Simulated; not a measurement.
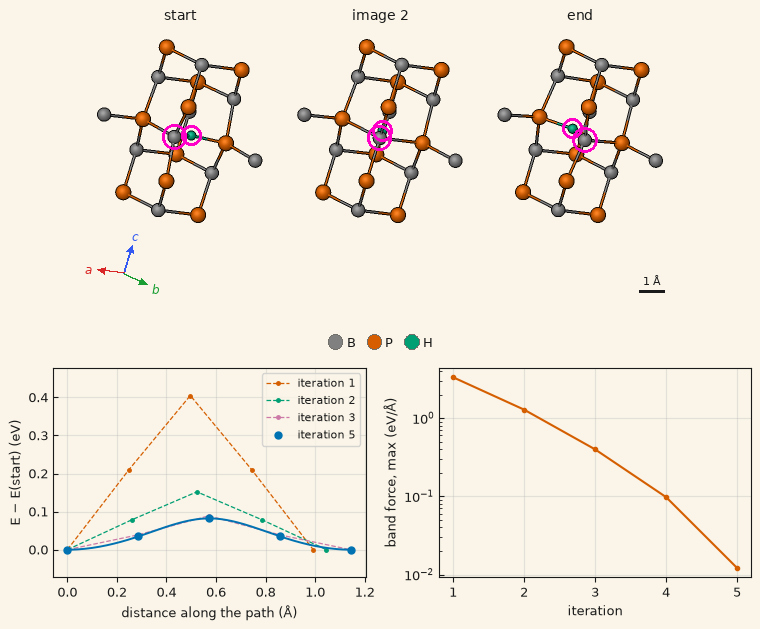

NEB run on a defect cell of composition B$_{16}$P$_{16}$H (cell charge +1) (33 atoms in the cell). Images are numbered from 0 (start) to 4 (end). The plot follows the band through its iterations. The picture is a ball-and-stick view of the atoms within 4.0 Å of the middle of the path, seen from a free direction. The atoms that move most are ringed. Bonds to atoms that aren't drawn are left out.

Method: DFT PBE, scalar-relativistic, plane waves, PAW. Settings: plane-wave cutoff 420 eV; k-point mesh 2 × 2 × 2; Gaussian smearing 0.02 eV; 3 movable images; climbing image.

Did the band converge, and can the barrier be trusted?

Answer. The run is converged, with reservations. The band converged in 5 iterations. The largest component of the band force went from 3.3 to 0.012 eV/Å. The climbing image converged on the top of the path. Its curvatures weren't checked. The first iteration put the highest image at 0.405 eV. The two ends have the same energy, and the highest point, image 2, lies 0.082 eV above the start.

Limits of the set-up: the periodic images lie only 7.9 Å apart, so the values are limited by the cell's size; the cell is charged, on a uniform background, and energies carry no finite-size correction.

The run took 100 s on 4 threads of Arm Neoverse V1, on a shared host, peak memory 1.5 GiB.
